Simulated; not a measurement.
Geometry relaxation of NiSi₅ (charge −1) (part 2 of 2)

Continued. System: NiSi₅ (interface cell, 12 atoms in the cell, total charge −1). Method: DFT, r2SCAN, plane waves, PAW, Ueff = 5 eV on Ni d, no spin polarisation; cutoff 500 eV, 9×9×2 k-mesh, Gaussian smearing of 0.1 eV. The structure derives from a Materials Project entry.

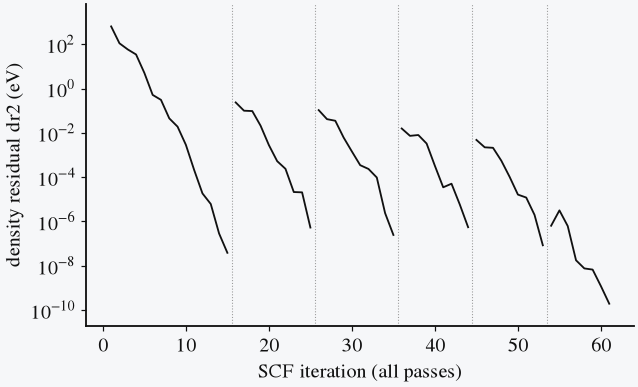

*Convergence of the self-consistent field: density residual dr2 against the SCF iteration. The dotted lines part the SCF passes of the relaxation: geometry steps, rejected trials and re-solves on a re-selected basis.*

The 6 passes take 8 to 15 iterations each, 61 in all.

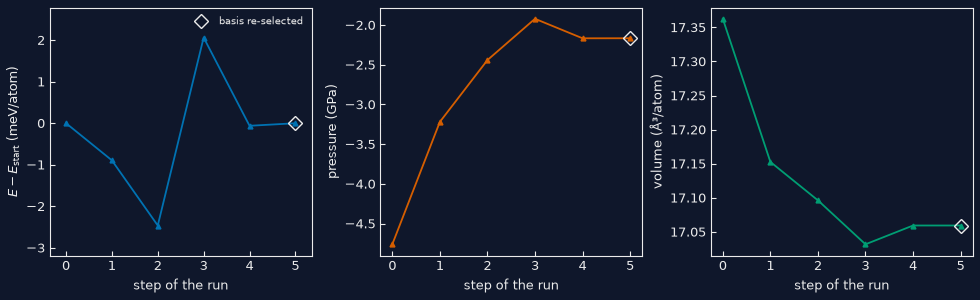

*Progress of the relaxation, step by step (the first geometry is step 0 here and step 1 in the log).*

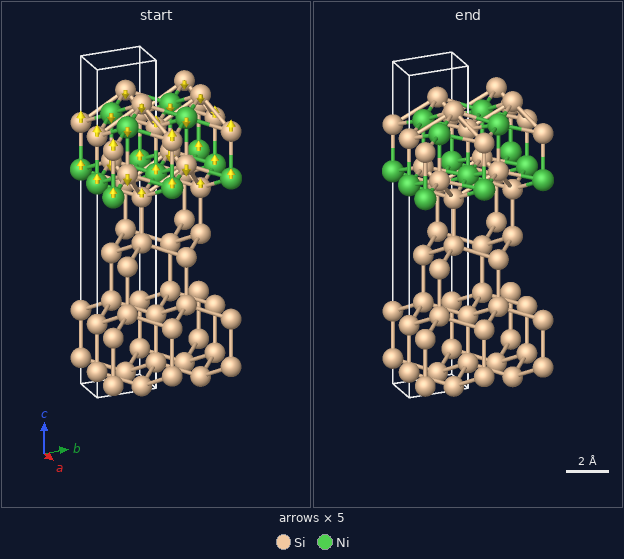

*Before (left) and after (right) the relaxation, at one scale (ball-and-stick view of the cell of the calculation, repeated 2 × 2 × 1, seen slightly off an axis). The yellow arrows give the displacements (without the part carried along by the change of the cell), magnified 5 times.*

The largest moves relative to the cell, 0.12 Å, are those of Si9 and Si10. Largest moves by element: Si 0.12 Å, Ni 0.10 Å. Cell: a = b stay at 3.849 Å, c 16.237 → 15.953 Å (−1.7 %). Volume −1.7 %. Distances before and after: Si10–Si12 2.692 → 2.565 Å, Ni8–Si9 2.349 → 2.284 Å, Si1–Si12 2.280 → 2.320 Å, Si2–Si3 2.357 → 2.334 Å. Over 4 geometry steps the energy falls by 0.1 meV per atom. The largest force component goes from 0.94 to 0.014 eV/Å. The pressure goes from −4.76 to −2.17 GPa. A last SCF at the same geometry on a re-selected plane-wave basis shifts the energy by +0.1 meV per atom. (Atoms are counted from 1 in the order of the input.)

```
basis re-selected at this cell: Δ(F+E_penalty+E_count) = +7.383e-4 eV, ΔP = +0.001 GPa vs the last step (what re-selecting the basis moved, of the pressure what is left beyond the Pulay correction that the steps carried, after the strain that the cell walked since its last selection, with what the two solves' SCF thresholds leave and, on support functions, any second-order correction that the steps lacked; it is no measure of the basis error at this ecutwfc). This SCF's stress stands 6.95e-2 GPa from its target on what of the cell is left free (relax.cell.stress_tol is 1.50e-1 GPa) and its largest allowed force component is 1.44e-2 eV/Å (relax.f_tol is 2.00e-2 eV/Å): within both
SCF converged after 8 iterations
Free energy (F): -18069.429100 eV
Harris-Foulkes:  -18069.429100 eV  (|F-HF|=1.49e-10)
Internal energy: -18069.417903 eV  (E = F + TS)
E sigma→0 (E₀):  -18069.423501 eV
Entropy (-TS):   -0.011197 eV (-0.933 meV/atom)
Fermi energy:    9.156215 eV
--- Per-component energies (eV) ---
  E_band       = -858.913582
  E_kinetic    = 1003.205181
  E_local      = -20950.813942  (includes V_loc(G=0)·N_el)
  E_nonlocal   = 1538.930604
  E_hartree    = 9733.645209
  E_xc         = -688.785568
  E_vxc        = -756.916755  (∫ρ·V_xc dr)
  E_hubbard    = 4.224410  (on-site DFT+U / exact-exchange correction)
  E_vhub       = -36.798609  (the Hubbard potential's part of the band-sum identity)
  E_paw        = -8492.979915  (= ΣΔE_a)
  E_vpaw       = -1163.256292  (= ΣTr[D̂ρ^β])
  E_aug_tail   = 0.000540  (compensation charges beyond the density's cutoff)
  E_vtau       = 39.446975  (kinetic-family band-sum trace: ∫τ·v_τ [+ j·A + Jᵃ·Aᵃ] dr)
  E_ewald      = -215.479955
  E_core_change = -1.364467  (= ΣΔE_core)
  E_smearing   = -0.011197  (= −TS)
  E_closure    = 0.000000  (closes the sum)
  E_deformation_potential = -15.220577  (in the stress; not in F)
  Σ components = -18069.429100   (vs F -18069.429100, Δ=0.00e0)
--- Forces (eV/Å), atoms counted from 1 ---
  atom   1  Si    -0.00006490     0.00003747    -0.00682351
  atom   2  Si     0.00005146    -0.00002971    -0.00728601
  atom   3  Si    -0.00004551     0.00002628    -0.00434907
  atom   4  Si     0.00004918    -0.00002839     0.00434364
  atom   5  Si    -0.00004592     0.00002651     0.00729213
  atom   6  Si     0.00004064    -0.00002346     0.00681894
  atom   7  Si    -0.00018202     0.00010509     0.01443593
  atom   8  Ni     0.00017554    -0.00010135    -0.00447590
  atom   9  Si     0.00016781    -0.00009688    -0.00847444
  atom  10  Si    -0.00016472     0.00009510     0.00841703
  atom  11  Ni    -0.00015945     0.00009206     0.00453720
  atom  12  Si     0.00017801    -0.00010278    -0.01443471
  max |Σ_I F_I| component: 1.24e-6 eV/Å
--- Stress (GPa, compression-positive) ---
       -3.214395       0.000109       0.000637
        0.000109      -3.214270      -0.000368
        0.000637      -0.000368      -0.069471
  P = ⅓ Tr σ = -2.1660 GPa (-21.660 kbar)
--- Band table (eV; the first three rows and the last of 50) ---
  k-point 0: bands = ["-97.3611", "-97.3611", "-56.4295", "-56.4294", "-56.4291", "-56.4291", "-56.1467", "-56.1453", "-4.8924", "-4.3756", "-3.9936", "-2.8652", "-2.7215", "0.7224", "1.0899", "3.3262", "3.3264", "3.3837", "3.4150", "3.4152", "3.8694", "4.7713", "4.7715", "5.1201", "5.1203", "5.7915", "6.0645", "6.6881", "6.6882", "7.1674", "7.1675", "7.6004", "7.6005", "8.4349", "8.8890", "8.8895", "9.7337", "10.0238", "10.0240", "10.1050", "10.1567", "10.8163", "10.8164", "10.9231", "11.1205", "11.1325", "11.1326", "11.1362", "11.3643", "11.3645", "11.6797"]
  k-point 1: bands = ["-97.3611", "-97.3611", "-56.4295", "-56.4294", "-56.4291", "-56.4291", "-56.1467", "-56.1452", "-4.8669", "-4.5046", "-3.6027", "-3.4736", "-2.3344", "0.2163", "2.2060", "2.3022", "3.3262", "3.3264", "3.4150", "3.4152", "4.3668", "4.7714", "4.7715", "5.1201", "5.1203", "5.3034", "6.6908", "6.6909", "6.9599", "7.1542", "7.1542", "7.6184", "7.6184", "7.6606", "8.8648", "8.8652", "9.7457", "10.0566", "10.1314", "10.1317", "10.4165", "10.5699", "10.5700", "10.8190", "11.2398", "11.3653", "11.3654", "11.3924", "11.3928", "11.4850", "11.5969"]
  k-point 2: bands = ["-97.3612", "-97.3611", "-56.4296", "-56.4295", "-56.4293", "-56.4291", "-56.1466", "-56.1453", "-4.7269", "-4.2229", "-3.8422", "-2.7056", "-2.5744", "0.7798", "1.1464", "2.9647", "3.2344", "3.3648", "3.4411", "3.5289", "4.0193", "4.7190", "4.7279", "5.1184", "5.1259", "5.5532", "5.7882", "5.8823", "6.3593", "6.3685", "6.7116", "6.8770", "7.4161", "7.6729", "8.2024", "8.2105", "8.9859", "9.5554", "9.9120", "10.2826", "10.3770", "10.6660", "11.0016", "11.0270", "11.3268", "11.4255", "11.6050", "11.6658", "11.9231", "11.9991", "12.2650"]
  k-point 49: bands = ["-97.3612", "-97.3611", "-56.4303", "-56.4301", "-56.4297", "-56.4293", "-56.1461", "-56.1456", "-2.4199", "-2.3125", "-1.7422", "-1.4405", "-0.7930", "-0.5060", "0.3920", "0.5979", "0.9665", "1.6212", "2.2952", "3.4035", "3.9074", "4.2018", "4.5473", "4.7039", "4.7433", "4.7504", "4.8179", "4.9446", "5.0454", "5.1428", "5.2547", "5.2688", "5.4059", "5.9365", "6.1341", "6.2158", "6.8526", "7.2112", "8.8586", "8.9293", "9.5278", "9.6120", "10.2441", "10.6057", "10.9426", "11.6453", "11.9034", "12.1125", "12.7994", "13.2182", "13.4254"]
Occupation matrices written to [file]
--- Relaxed structure (5 steps of the walk, 5 accepted, 1 SCFs on fresh bases) ---
  F+E_penalty+E_count = -18069.42909977 eV   max|allowed force component| = 1.444e-2 eV/Å   (the final SCF, on the basis selected at the relaxed cell)
  cell:  # Å, volume = 204.7118 Å³
    - [3.849278867653379, -2.6916663066830983e-11, 1.3170944866142503e-99]
    - [-1.9246394338, 3.3335732856538334, -1.9390339229763155e-100]
    - [5.555769032026064e-99, 2.2631681018763337e-99, 15.953409113576441]
  atoms:
    - { symbol: Si, position: [0.33332239378647727, 0.6666776062135228, 0.030082841725970415] }
    - { symbol: Si, position: [-1.2404145752653584e-5, 1.0000124041457528, 0.07876932007925473] }
    - { symbol: Si, position: [-1.708771976760559e-5, 1.0000170877197676, 0.2250436570753747] }
    - { symbol: Si, position: [-0.3333517486262533, 1.3333517486262532, 0.27206556463550347] }
    - { symbol: Si, position: [-0.33335500404502627, 1.3333550040450268, 0.4183398515693693] }
    - { symbol: Si, position: [-0.6666896646956675, 1.666689664695668, 0.4670263449429989] }
    - { symbol: Si, position: [-0.6667044109183511, 1.6667044109183515, 0.6124415702655804] }
    - { symbol: Ni, position: [-1.0000444600032834, 1.0000444600032836, 0.6597598977954853] }
    - { symbol: Si, position: [-0.3333775761111978, 1.3333775761111977, 0.6927716661326472] }
    - { symbol: Si, position: [-0.9999930371082331, 1.999993037108233, 0.804337673097457] }
    - { symbol: Ni, position: [-1.3333261795093658, 1.3333261795093663, 0.8373489305558316] }
    - { symbol: Si, position: [-0.6666659493035785, 1.6666659493035785, 0.8846675927245266] }
```

Trajectory as extended XYZ (Å, eV, eV/Å), 6 frames, from step=1 to step=6:
```
12
Lattice="3.8493 0.0000 0.0000 -1.9246 3.3336 0.0000 0.0000 0.0000 16.2370" Properties=species:S:1:pos:R:3:forces:R:3 step=1 energy=-18069.42908 pressure_GPa=-4.76
Si    0.0000    2.2224    0.5000   -0.0002   0.0001   0.3824
Si   -1.9246    3.3336    1.2857    0.0000   0.0000   0.1746
Si   -1.9246    3.3336    3.6429   -0.0001   0.0000  -0.0336
Si   -3.8493    4.4448    4.4287    0.0000   0.0000   0.0336
Si   -3.8493    4.4448    6.7858    0.0001   0.0000  -0.1746
Si   -5.7739    5.5560    7.5716    0.0000   0.0000  -0.3824
Si   -5.7739    5.5560    9.8516   -0.0050   0.0029   0.9387
Ni   -5.7745    3.3339   10.6106   -0.0005   0.0003   0.6754
Si   -3.8505    4.4455   11.3696    0.0078  -0.0045  -0.8403
Si   -7.6977    6.6667   12.9390   -0.0078   0.0045   0.8403
Ni   -7.6984    4.4446   13.6980    0.0007  -0.0004  -0.6755
Si   -5.7743    5.5562   14.4570    0.0051  -0.0029  -0.9387
12
Lattice="3.8493 0.0000 0.0000 -1.9246 3.3336 0.0000 0.0000 0.0000 16.0407" Properties=species:S:1:pos:R:3:forces:R:3 step=2 energy=-18069.43982 pressure_GPa=-3.22
Si    0.0001    2.2223    0.4822   -0.0002   0.0001   0.1449
Si   -1.9246    3.3335    1.2662   -0.0001   0.0001   0.0263
Si   -1.9247    3.3336    3.6061    0.0001  -0.0001  -0.0265
Si   -3.8494    4.4448    4.3679   -0.0001   0.0000   0.0265
Si   -3.8495    4.4449    6.7077    0.0001   0.0000  -0.0263
Si   -5.7741    5.5561    7.4917    0.0001   0.0000  -0.1448
Si   -5.7742    5.5561    9.7975   -0.0029   0.0017   0.1825
Ni   -5.7746    3.3340   10.5228   -0.0001   0.0000   0.4464
Si   -3.8502    4.4453   11.1870    0.0043  -0.0025  -0.5123
Si   -7.6979    6.6668   12.8277   -0.0043   0.0025   0.5122
Ni   -7.6982    4.4445   13.4918    0.0001  -0.0001  -0.4463
Si   -5.7739    5.5559   14.2171    0.0030  -0.0017  -0.1825
12
Lattice="3.8493 0.0000 0.0000 -1.9246 3.3336 0.0000 0.0000 0.0000 15.9879" Properties=species:S:1:pos:R:3:forces:R:3 step=3 energy=-18069.45865 pressure_GPa=-2.44
Si    0.0000    2.2224    0.4860    0.0000   0.0000  -0.0276
Si   -1.9246    3.3336    1.2635    0.0000   0.0000  -0.0274
Si   -1.9248    3.3336    3.5955    0.0000   0.0000   0.0454
Si   -3.8494    4.4448    4.3523    0.0000   0.0000  -0.0454
Si   -3.8495    4.4449    6.6842    0.0000   0.0000   0.0274
Si   -5.7742    5.5561    7.4618    0.0000   0.0000   0.0275
Si   -5.7745    5.5563    9.7834    0.0000   0.0000   0.1059
Ni   -5.7746    3.3340   10.5478    0.0009  -0.0005  -0.0573
Si   -3.8498    4.4451   11.0899   -0.0003   0.0002  -0.1388
Si   -7.6982    6.6669   12.8458    0.0003  -0.0002   0.1388
Ni   -7.6981    4.4445   13.3878   -0.0010   0.0006   0.0572
Si   -5.7735    5.5557   14.1522    0.0000   0.0000  -0.1058
12
Lattice="3.8493 0.0000 0.0000 -1.9246 3.3336 0.0000 0.0000 0.0000 15.9276" Properties=species:S:1:pos:R:3:forces:R:3 step=4 energy=-18069.40435 pressure_GPa=-1.92
Si    0.0000    2.2224    0.4705    0.0001   0.0000   0.0247
Si   -1.9247    3.3336    1.2468    0.0000   0.0000   0.0234
Si   -1.9247    3.3336    3.5828    0.0000   0.0000  -0.0123
Si   -3.8494    4.4448    4.3350    0.0000   0.0000   0.0122
Si   -3.8494    4.4449    6.6710    0.0000   0.0000  -0.0234
Si   -5.7741    5.5561    7.4473    0.0000   0.0000  -0.0247
Si   -5.7744    5.5562    9.7640    0.0005  -0.0003  -0.0411
Ni   -5.7744    3.3339   10.5129    0.0008  -0.0005  -0.0291
Si   -3.8497    4.4450   11.0316   -0.0009   0.0005   0.0096
Si   -7.6984    6.6670   12.8138    0.0009  -0.0005  -0.0095
Ni   -7.6983    4.4446   13.3324   -0.0009   0.0005   0.0289
Si   -5.7737    5.5558   14.0814   -0.0005   0.0003   0.0411
12
Lattice="3.8493 0.0000 0.0000 -1.9246 3.3336 0.0000 0.0000 0.0000 15.9534" Properties=species:S:1:pos:R:3:forces:R:3 step=5 energy=-18069.42984 pressure_GPa=-2.17
Si   -0.0001    2.2224    0.4799   -0.0001   0.0000  -0.0068
Si   -1.9247    3.3336    1.2566    0.0001   0.0000  -0.0073
Si   -1.9247    3.3336    3.5902    0.0000   0.0000  -0.0043
Si   -3.8494    4.4448    4.3404    0.0000   0.0000   0.0043
Si   -3.8494    4.4448    6.6739    0.0000   0.0000   0.0073
Si   -5.7741    5.5560    7.4507    0.0000   0.0000   0.0068
Si   -5.7741    5.5561    9.7705   -0.0002   0.0001   0.0145
Ni   -5.7742    3.3337   10.5254    0.0002  -0.0001  -0.0044
Si   -3.8495    4.4449   11.0521    0.0002  -0.0001  -0.0085
Si   -7.6985    6.6671   12.8319   -0.0002   0.0001   0.0084
Ni   -7.6985    4.4447   13.3586   -0.0002   0.0001   0.0045
Si   -5.7739    5.5560   14.1135    0.0002  -0.0001  -0.0145
12
Lattice="3.8493 0.0000 0.0000 -1.9246 3.3336 0.0000 0.0000 0.0000 15.9534" Properties=species:S:1:pos:R:3:forces:R:3 step=6 energy=-18069.42910 pressure_GPa=-2.17
Si   -0.0001    2.2224    0.4799   -0.0001   0.0000  -0.0068
Si   -1.9247    3.3336    1.2566    0.0001   0.0000  -0.0073
Si   -1.9247    3.3336    3.5902    0.0000   0.0000  -0.0043
Si   -3.8494    4.4448    4.3404    0.0000   0.0000   0.0043
Si   -3.8494    4.4448    6.6739    0.0000   0.0000   0.0073
Si   -5.7741    5.5560    7.4507    0.0000   0.0000   0.0068
Si   -5.7741    5.5561    9.7705   -0.0002   0.0001   0.0144
Ni   -5.7742    3.3337   10.5254    0.0002  -0.0001  -0.0045
Si   -3.8495    4.4449   11.0521    0.0002  -0.0001  -0.0085
Si   -7.6985    6.6671   12.8319   -0.0002   0.0001   0.0084
Ni   -7.6985    4.4447   13.3586   -0.0002   0.0001   0.0045
Si   -5.7739    5.5560   14.1135    0.0002  -0.0001  -0.0144
```

This output came from the following input.

Input file:
```yaml
crystal:
  lattice:
    - [3.8492788677, 0.0, 0.0]
    - [-1.9246394338, 3.3335732856, 0.0]
    - [0.0, 0.0, 16.2370312425]
  atoms:
    - { symbol: Si, position: [0.3333333333, 0.6666666667, 0.0307938066] }
    - { symbol: Si, position: [0.0, 1.0, 0.0791850887] }
    - { symbol: Si, position: [0.0, 1.0, 0.2243589348] }
    - { symbol: Si, position: [-0.3333333333, 1.3333333333, 0.2727502169] }
    - { symbol: Si, position: [-0.3333333333, 1.3333333333, 0.4179240631] }
    - { symbol: Si, position: [-0.6666666667, 1.6666666667, 0.4663153451] }
    - { symbol: Si, position: [-0.6666666667, 1.6666666667, 0.6067351033] }
    - { symbol: Ni, position: [-1.0001075847, 1.0001075847, 0.6534799793] }
    - { symbol: Si, position: [-0.3335485028, 1.3335485028, 0.7002248553] }
    - { symbol: Si, position: [-0.99985654, 1.99985654, 0.7968842965] }
    - { symbol: Ni, position: [-1.3332974581, 1.3332974581, 0.8436291725] }
    - { symbol: Si, position: [-0.6667383761, 1.6667383761, 0.8903740485] }
basis:
  ecutwfc: 500
kpoints:
  mp_grid: { grid: [9, 9, 2] }
hamiltonian:
  xc: r2scan
  hubbard: { sites: [{ species: Ni, l: d, u_eff: 5.0 }], double_counting: fll }
scf:
  occupations: { method: gaussian, width: 0.1 }
output:
  forces: true
  eigenvalues: true
  stress: true
relax:
  adjacent_minimum: "off"
  f_tol: 0.02
  max_steps: 70
  cell: { fix: [a, b, gamma, alpha, beta], stress_tol: 0.15 }
total_charge: -1
```

Run as:
```bash
dft run input.yaml --threads 8 --pin off --max-ram 20480MiB --backend cpu --events-out ev --progress --plain --runs-dir out
```

Key numbers:

| quantity | value |
| --- | --- |
| outcome | converged |
| electrons treated | 77 |
| free energy | −18069.4291 eV |
| Fermi energy | 9.156 eV |
| gap on the k-point mesh | none (metallic) |
| final volume | 204.71 Å³ |
| largest force (length of the vector) at the end | 0.014 eV/Å |
| hardware | 8 threads of Intel Xeon @ 2.10GHz (Emerald Rapids), 189 GiB of memory available, shared host |
| wall time | 2.2 min (CPU time 15 min) |
| peak memory | 1.8 GiB |

Settings noted for this run: total_charge set to -1; hamiltonian.hubbard set to {"sites": [{"species": "Ni", "l": "d", "u_eff": 5.0}], "double_counting": "fll"}. The run has no spin polarisation, so a magnetic state may lie lower.
